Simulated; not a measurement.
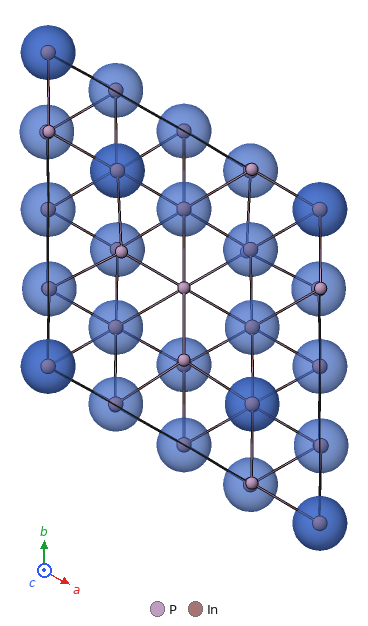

The picture shows: In$_{15}$P$_{17}$ (cell charge +1, with a compensating background) (cell with a defect). Isosurface of the valence charge density (pseudo) at 1 e/Å³ (blue), seen along the c axis. Sticks mark near contacts.

Spin-polarised.

Method: DFT PBE, scalar-relativistic, plane waves, PAW.

The density is the valence pseudo-density of a PAW calculation; it isn't the true density close to the nuclei.

```yaml
crystal:
  lattice:
    - [-5.95979, 5.95979, 5.95979]
    - [5.95979, -5.95979, 5.95979]
    - [5.95979, 5.95979, -5.95979]
  atoms:
    - { symbol: P, position: [0.50000, 0.50000, 0.00000] }
    - { symbol: In, position: [0.50000, 0.75097, 0.75523] }
    - { symbol: In, position: [0.50000, 0.00000, 0.50000] }
    - { symbol: In, position: [0.75097, 0.25523, 0.00000] }
    - { symbol: In, position: [0.50000, 0.25523, 0.25097] }
    - { symbol: In, position: [0.75097, 0.50000, 0.75523] }
    - { symbol: In, position: [0.74477, 0.74477, 0.49574] }
    - { symbol: In, position: [0.00000, 0.00000, 0.00000] }
    - { symbol: In, position: [0.74477, 0.99574, 0.24477] }
    - { symbol: In, position: [0.00426, 0.24903, 0.74903] }
    - { symbol: In, position: [0.00000, 0.50000, 0.50000] }
    - { symbol: In, position: [0.25523, 0.75097, 0.00000] }
    - { symbol: In, position: [0.99574, 0.74477, 0.24477] }
    - { symbol: In, position: [0.24903, 0.00426, 0.74903] }
    - { symbol: In, position: [0.24903, 0.24903, 0.50426] }
    - { symbol: In, position: [0.25523, 0.50000, 0.25097] }
    - { symbol: P, position: [0.26983, 0.50000, 0.00000] }
    - { symbol: P, position: [0.25037, 0.75317, 0.75037] }
    - { symbol: P, position: [0.24683, 0.99721, 0.49721] }
    - { symbol: P, position: [0.50000, 0.26983, 0.00000] }
    - { symbol: P, position: [0.25037, 0.25037, 0.25317] }
    - { symbol: P, position: [0.50000, 0.50000, 0.76983] }
    - { symbol: P, position: [0.50000, 0.74963, 0.50279] }
    - { symbol: P, position: [0.74963, 0.00279, 0.00000] }
    - { symbol: P, position: [0.50000, 0.00279, 0.24963] }
    - { symbol: P, position: [0.75317, 0.25037, 0.75037] }
    - { symbol: P, position: [0.74963, 0.50000, 0.50279] }
    - { symbol: P, position: [0.00279, 0.74963, 0.00000] }
    - { symbol: P, position: [0.73017, 0.73017, 0.23017] }
    - { symbol: P, position: [0.99721, 0.99721, 0.74683] }
    - { symbol: P, position: [0.99721, 0.24683, 0.49721] }
    - { symbol: P, position: [0.00279, 0.50000, 0.24963] }
```

Q: Which contacts does the surface bridge?

A: At this value the density breaks into separate islands; it holds about 45 % of the electrons treated as valence (semicore included). It bridges none of the near contacts. It is pinched off along the shortest P–P (2.38 Å), In–P (2.57 Å) and In–P (2.64 Å) contacts. On the grid the lowest density along these lines, outside the cores, is 0.58 e/Å³ (P–P, 2.38 Å), 0.43 e/Å³ (In–P, 2.57 Å) and 0.38 e/Å³ (In–P, 2.64 Å).

Cost: a run of the PBE relaxation behind this (32 atoms in its input) took 2.5 min on 4 threads of Arm Neoverse V2, with a peak memory of 2.8 GiB. Launch command: `dft run input.yaml --threads 4 --pin off --max-ram 6144MiB --backend cpu --events-out ev --progress --plain --runs-dir out`. The host was shared, so the time is rough. The program was a development build.
